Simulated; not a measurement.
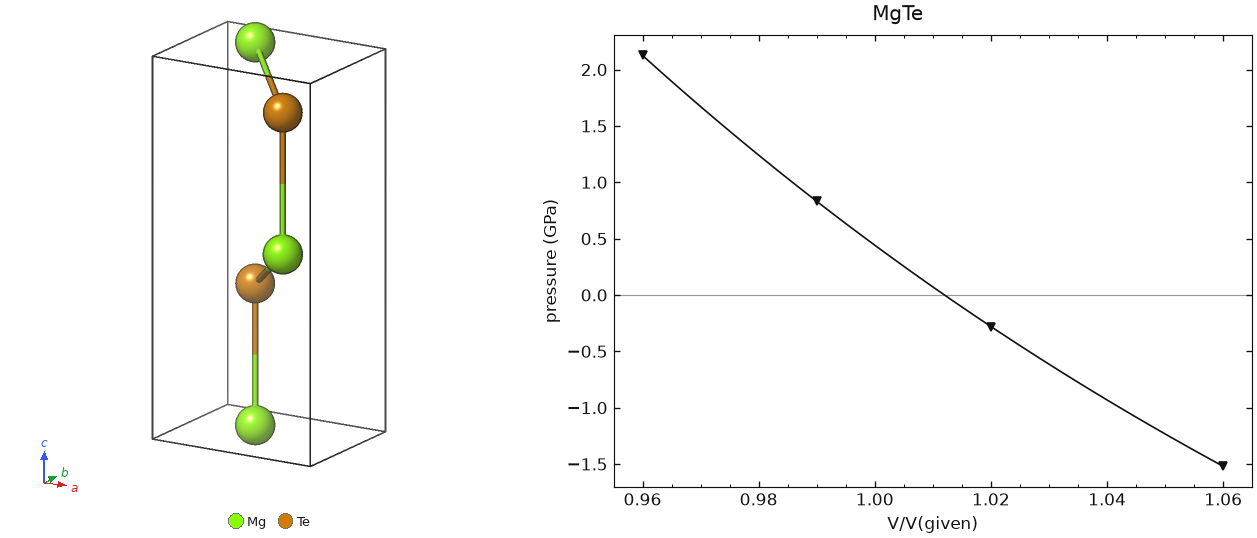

The figure shows the pressure against V/V(given) for MgTe, space group P6_3mc (No. 186). The conventional cell is drawn beside the plot.

Structure:
```yaml
crystal:
  lattice:
    - [4.54000, 0.00000, 0.00000]
    - [-2.27000, 3.93180, 0.00000]
    - [0.00000, 0.00000, 7.39500]
  atoms:
    - { symbol: Mg, position: [0.33333, 0.66667, 0.00000] }
    - { symbol: Mg, position: [0.66667, 0.33333, 0.50000] }
    - { symbol: Te, position: [0.33333, 0.66667, 0.37000] }
    - { symbol: Te, position: [0.66667, 0.33333, 0.87000] }
```

How it was computed, with an electronic-structure code: periodic Kohn-Sham DFT of a crystal at fixed atoms, scaled to the stated factor times the given cell; pressure positive in compression. Level: PBEsol.

method all-electron PAW; relativity scalar; k mesh 9×9×5; occupations Fermi–Dirac; smearing width 0.03 eV; nucleus Gaussian.

V(given) is 33.00 Å³/atom.

From this curve and the settings, what does the calculation give for the largest field gradient Vzz at the same points?

The largest field gradient Vzz rises from 0.375 1e21 V/m² at V/V(given) 0.96 to 0.653 1e21 V/m² at 1.06.

```tsv
V/V(given)	largest field gradient Vzz (1e21 V/m²)
0.96	0.375
0.99	0.459
1.02	0.543
1.06	0.653
```

Keep in mind: field gradient without spin-orbit coupling on heavy atoms; no spin-orbit coupling on heavy atoms; the atomic fractions, and in a volume scan the shape, are frozen while scaling, which makes layered, chain and framework solids too stiff.

Cost: 4 timed runs behind this (inputs of 4 atoms) needed 19 to 23 s of wall time each, on one thread of Intel Xeon 6975P-C (Granite Rapids). Launch command: `dft run input.yaml --threads 1 --pin off --max-ram 6144MiB --backend cpu --events-out ev --progress --plain --runs-dir out`. The hosts were shared with other jobs. The program was a development build.
